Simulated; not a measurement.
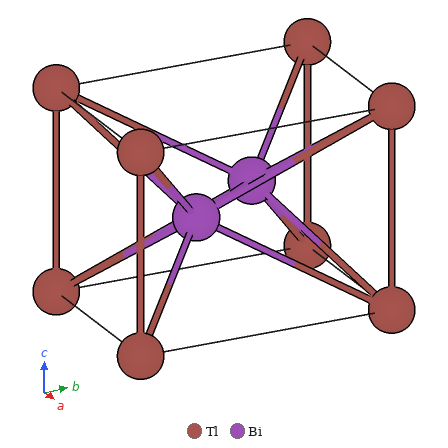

System: TlBi₂, space group P6/mmm (No. 191). The picture shows the conventional cell.

Structure:
```xyz
3
Lattice="5.7087 0.0000 0.0000 -2.8543 4.9438 0.0000 0.0000 0.0000 3.3938" Properties=species:S:1:pos:R:3 pbc="T T T"
Tl    0.0000    0.0000    0.0000
Bi    2.8543    1.6479    1.6969
Bi    0.0000    3.2959    1.6969
```

Calculation: volume and cell lengths of one structure relaxed by several density functionals; plane waves with PAW datasets, Γ-centred k mesh. All runs: no spin polarisation.

occupations Gaussian; smearing width 0.1 eV.

The space group named is that of the starting cell.

What does the calculation give for the volume by functional? The cases: PBE; LDA; PBE+D3(BJ).

LDA gives 29.69 Å³/atom, PBE+D3(BJ) 31.00 Å³/atom and PBE 32.58 Å³/atom.

```csv
functional,volume (Å³/atom)
PBE,32.58
LDA,29.69
PBE+D3(BJ),31.00
```

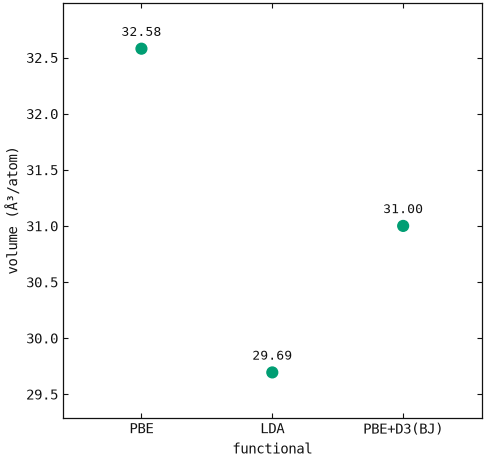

Run times: 3 of the runs behind this (inputs of 3 atoms) took 27 to 56 s of wall time each, on 1 to 2 threads of Arm Neoverse V2 (where recorded). Some hosts were shared with other jobs. The program was a development build.
